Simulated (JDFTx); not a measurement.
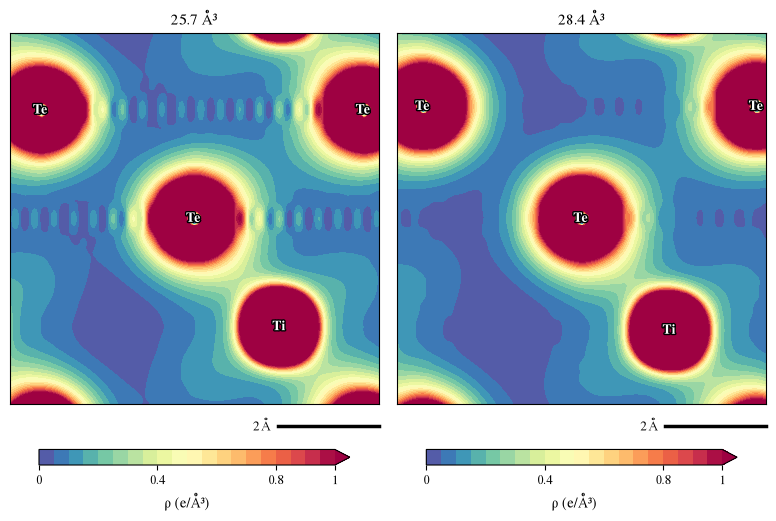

TiTe$_{2}$. The valence electron density of cells scaled evenly to different volumes (given per atom above each panel), on the (110) plane of each (indices in the axes of the cell below), at one length scale and on one colour scale.

These are results of JDFTx, Kohn-Sham DFT of a periodic cell, PBEsol, PseudoDojo-SR-PBEsol-0.4.1-standard, not measurements.

The density is the valence pseudo-density of a pseudopotential calculation; it isn't the true density close to the nuclei.

The largest cell:

```
Te Ti
1.0
     3.85108    0.00000    0.00000
    -1.92554    3.33513    0.00000
     0.00000    0.00000    6.62544
Te Ti
2 1
Direct
  0.33333 0.66667 0.73720
  0.66667 0.33333 0.26280
  0.00000 0.00000 0.00000
```

| volume (Å³/atom) | Ti–Te contact in the plane (Å) | ρ at its midpoint (e/Å³) | pressure (GPa) | 
| --- | --- | --- | --- |
| 25.69 | 2.732 | 0.375 | 0.5 | 
| 27.83 | 2.806 | ? | ? | 
| 28.37 | 2.824 | 0.332 | −5.3 | 

Question: What values belong in the row with question marks?

Answer: Over the known rows ln ρ falls by 1.32 per Å of Ti–Te distance (the line through the two), which gives 0.340 e/Å³ at 2.806 Å; the calculation gives 0.340 e/Å³. For the pressure, a straight line in volume between the neighbouring rows gives −4.1 GPa; the calculation gives −4.4.

Run times: 3 timed runs behind this (PBEsol equation of state; inputs of 3 atoms) needed 3.2 to 3.7 min of wall time each, on one thread of Intel Xeon 6975P-C (Granite Rapids). Launch command: `jdftx -c 1 -i TiTe2.in -o TiTe2.out`. The hosts were shared with other jobs.
